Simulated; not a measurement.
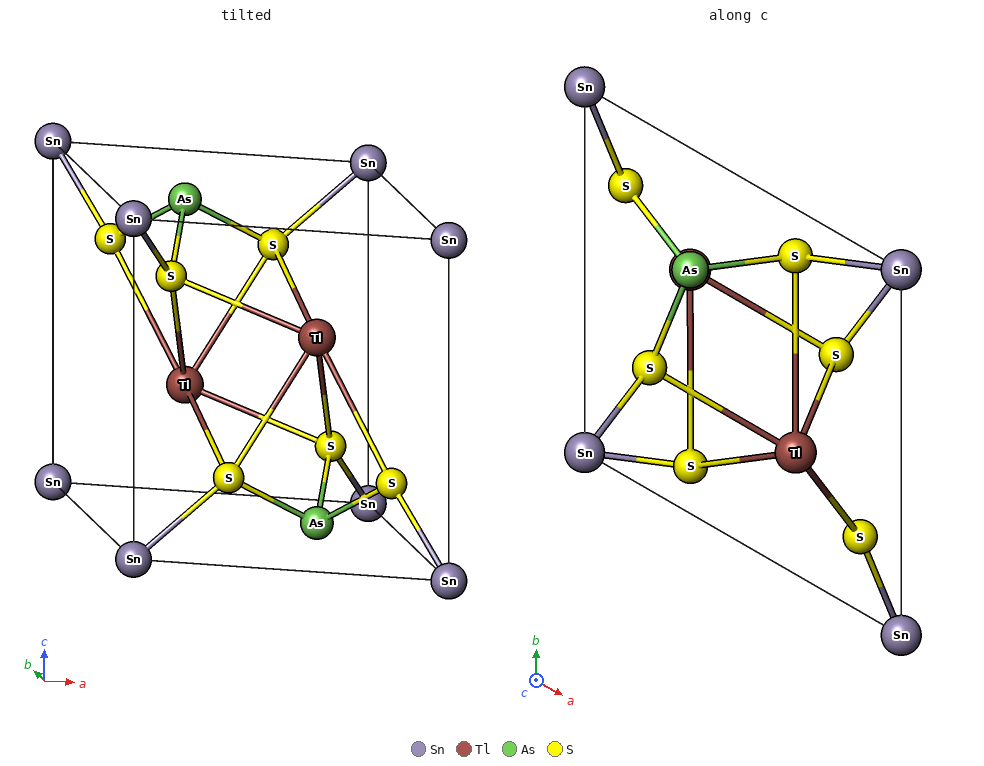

Drawn in the ball-and-stick manner and seen slightly off an axis and along the c axis. The frame is the conventional unit cell; atoms at its boundary are shown with their periodic copies. Cell: a = 6.76 Å, b = 6.76 Å, c = 7.25 Å, α = 90.00°, β = 90.00°, γ = 120.00°.

The structure is a structure as deposited in the Crystallography Open Database, scaled to 103.8 % of the listed volume; no relaxation was done. A calculation with the program used it as input.

Describe the crystal.

It has the composition Tl$_{2}$SnAs$_{2}$S$_{6}$. It is primitive hexagonal, space group P-3 (No. 147). Counting shared atoms by their share gives 2 Tl, 1 Sn, 2 As, 6 S, or 11 atoms. With all contacts inside bonding distance counted, the coordination numbers are Tl 9, Sn 6, As 3 and S 5.

All computed values are from the program, DFT, PAW plane waves, r2SCAN. Settings: an energy cutoff of 500 eV, a 5×5×4 sampling of the Brillouin zone, Fermi-Dirac smearing of 0.024 eV, no spin polarisation.

What is the band gap, if any?

A semiconductor at this level, with a gap of 1.16 eV on the k-mesh.

How charged are the atoms, by the Bader scheme?

Tl +0.67 e; Sn +1.64 e; As +0.80 e; S -0.77 e.

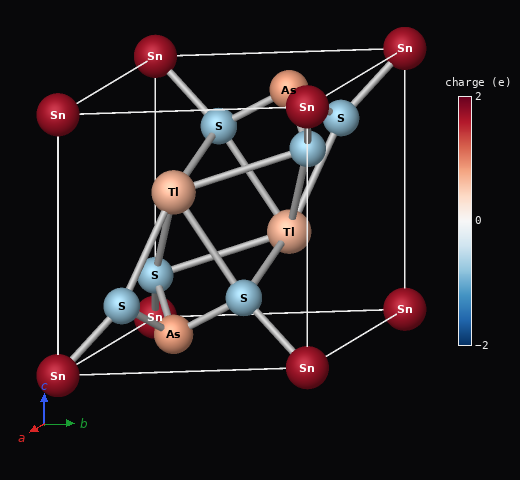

The atoms coloured by those charges. The run's cell of 11 atoms is drawn.

Does the calculation find this structure at rest?

No. The largest force is 0.47 eV/Å, on As. The pressure is -1.1 GPa, so the cell would contract.

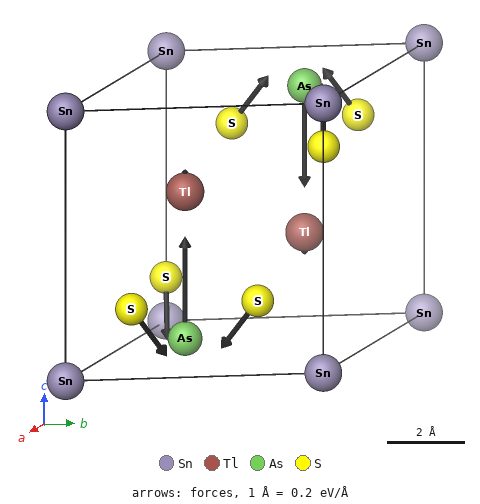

The forces as arrows. The run's cell of 11 atoms is drawn.

The run behind this (11 atoms in its input) needed 3.6 min on one thread (processor not recorded). The program was a development build.
